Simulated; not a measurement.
System: CaBr₂, space group Pnnm (No. 58).

The given structure:
```xyz
6
Lattice="6.3464 0.0000 0.0000 0.0000 6.7459 0.0000 0.0000 0.0000 4.2087" Properties=species:S:1:pos:R:3 pbc="T T T"
Ca    0.0000    0.0000    0.0000
Ca    3.1732    3.3729    2.1044
Br    1.5961    2.3443    0.0000
Br    4.7503    4.4016    0.0000
Br    4.7694    1.0287    2.1044
Br    1.5771    5.7172    2.1044
```

One of the inputs:
```
crystal:
  lattice:
    - [6.3464254913, 0.0, 0.0]
    - [0.0, 6.74589295, 0.0]
    - [0.0, 0.0, 4.2087340676]
  atoms:
    - { symbol: Ca, position: [0.0, 0.0, 0.0] }
    - { symbol: Ca, position: [0.5, 0.5, 0.5] }
    - { symbol: Br, position: [0.2515024999, 0.3475141741, 0.0] }
    - { symbol: Br, position: [0.7484975001, 0.6524858259, 0.0] }
    - { symbol: Br, position: [0.7515024999, 0.1524858259, 0.5] }
    - { symbol: Br, position: [0.2484975001, 0.8475141741, 0.5] }
basis:
  ecutwfc: 420
kpoints:
  mp_grid: { grid: [4, 4, 6] }
hamiltonian:
  xc: lda
scf:
  occupations: { method: gaussian, width: 0.02 }
output:
  forces: true
  stress: true
  eigenvalues: true
  write_density: true
  write_potential: true
  elf: true
  volumetric_format: npy
relax:
  adjacent_minimum: "off"
  f_tol: 0.005
  max_steps: 80
  cell: { stress_tol: 0.05 }
```

Launched with:
```bash
dft run input.yaml --threads 1 --pin off --max-ram 2560MiB --backend cpu --events-out ev --progress --plain --runs-dir out
```

Method: third-order Birch-Murnaghan fit to density functional energies at scaled volumes of the given relaxed cell, shape and atoms relaxed at each volume (as far as symmetry leaves them free); energies count from the fitted minimum; plane waves with PAW datasets, Γ-centred k mesh. Level: LDA, no spin polarisation.

wave cutoff 420 eV; k mesh 4×4×6; occupations Gaussian; smearing width 0.02 eV.

Predict the energy above the minimum, pressure and gap on the k mesh against volume. The volume takes the values 26.427, 27.328, 28.229, 29.130, 30.031, 30.932, 31.833, 33.034 Å³/atom.

A third-order Birch–Murnaghan fit gives V0 = 30.05 Å³/atom, B0 = 26.4 GPa. The energy above the minimum is 50.1 meV/atom at volume 26.427 Å³/atom and 18.9 meV/atom at 33.034 Å³/atom; the lowest computed point is at volume 30.031 Å³/atom (−0.1 meV/atom). The pressure falls from 5.11 GPa at volume 26.427 Å³/atom to −1.79 GPa at 33.034 Å³/atom, and changes sign near 30.0 Å³/atom. The gap on the k mesh stays open and runs from 3.966 eV at volume 26.427 Å³/atom to 4.215 eV at 33.034 Å³/atom, with its largest value, 4.379 eV, at 31.833 Å³/atom.

```
volume (Å³/atom)  energy above the minimum (meV/atom)  pressure (GPa)  gap on the k mesh (eV)
          26.427                                 50.1            5.11                   3.966
          27.328                                 26.2            3.47                   4.050
          28.229                                 10.8            2.09                   4.128
          29.130                                  2.4            0.94                   4.200
          30.031                                 -0.1           -0.01                   4.269
          30.932                                  2.0           -0.75                   4.336
          31.833                                  7.7           -1.28                   4.379
          33.034                                 18.9           -1.79                   4.215
```

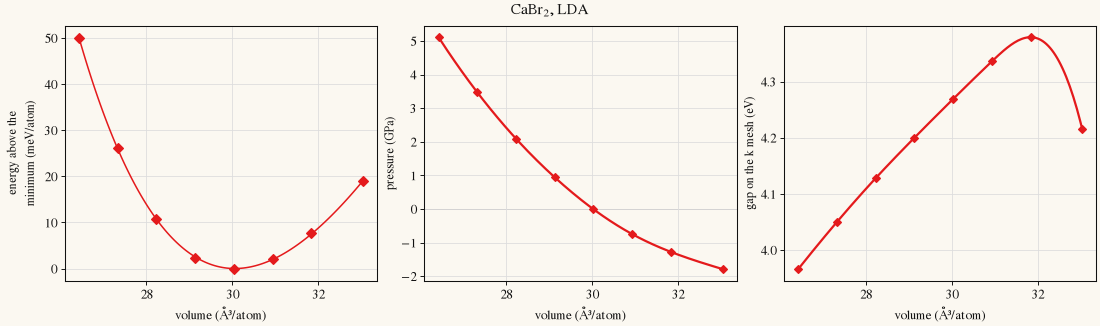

Wall-clock times with 6 atoms in the input, where recorded: LDA cell relaxation, 31 s; LDA fixed-volume relaxation (7 runs), 44 s to 1.9 min each. They ran on one thread of Arm Neoverse V1. This isn't a like-for-like benchmark. The hosts were shared, and the program was a development build.
